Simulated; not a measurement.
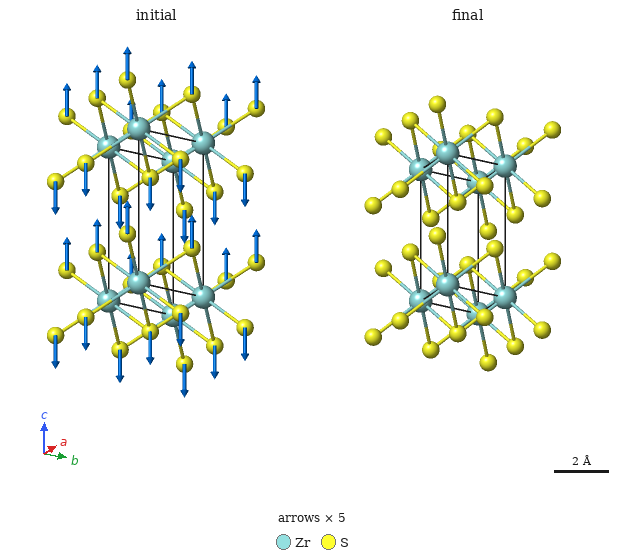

The structure of a crystal of ZrS₂ (set up in P-3m1) before (left) and after (right) a relaxation, at one scale. The blue arrows give the displacements (the part carried along by the change of the cell is left out), 5 times their true length.

The picture is a ball-and-stick view of the cell of the calculation, seen from a free direction.

Case: relaxed at 50 GPa.

All numbers below come from an electronic-structure code, DFT PBEsol, scalar-relativistic, plane waves, PAW.

Input
```yaml
crystal:
  lattice:
    - [3.627375088, 0.0, 0.0]
    - [-1.813687544, 3.1413989753, 0.0]
    - [0.0, 0.0, 5.8874527414]
  atoms:
    - { symbol: Zr, position: [0.0, 0.0, 0.0] }
    - { symbol: S, position: [0.3333333333, 0.6666666667, 0.2468122951] }
    - { symbol: S, position: [0.6666666667, 0.3333333333, 0.7531877049] }
basis:
  ecutwfc: 420
kpoints:
  mp_grid: { grid: [12, 12, 6] }
hamiltonian:
  xc: pbesol
scf:
  occupations: { method: fixed }
output:
  forces: true
  stress: true
  eigenvalues: true
relax:
  adjacent_minimum: "off"
  f_tol: 0.001
  max_steps: 60
  cell: { stress_tol: 0.02, p_target: 50.0 }
```

Command:
```bash
dft run input.yaml --threads 1 --pin off --max-ram 3072MiB --backend cpu --events-out ev --progress --plain --runs-dir out
```

**Describe what moved and what it gained.**

The relaxation stopped without meeting its thresholds, so the last structure isn't shown to be converged. The largest moves relative to the cell, 0.26 Å, are those of S2 and S3. S3 goes along −c. Zr stays in place. Cell: a = b 3.627 → 3.236 Å (−10.8 %), c 5.887 → 5.027 Å (−14.6 %). Volume −32.1 %. Some distances before and after: S2–S3 3.643 → 2.760 Å, Zr1–Zr1 3.627 → 3.236 Å, Zr1–S2 2.549 → 2.394 Å. Bond angles that change, for instance: Zr1–S2–Zr1 90.7° → 85.0°, S2–Zr1–S2 90.7° → 85.0°, S2–Zr1–S3 89.3° → 95.0°. The space group stays P-3m1 (No. 164). After 3 geometry steps the energy has risen by 549 meV per atom. With the target pressure of 50 GPa, the enthalpy E + pV changes by −1689 meV per atom. Largest force component: 0.00037 eV/Å at the start, 1.2 eV/Å at the end. Pressure: 0.00 GPa at the start and 41.31 GPa at the end. The run took 89 s on 1 thread of AMD EPYC 7R43 64-Core Processor (Zen 3), on a shared host, peak memory 0.46 GiB.
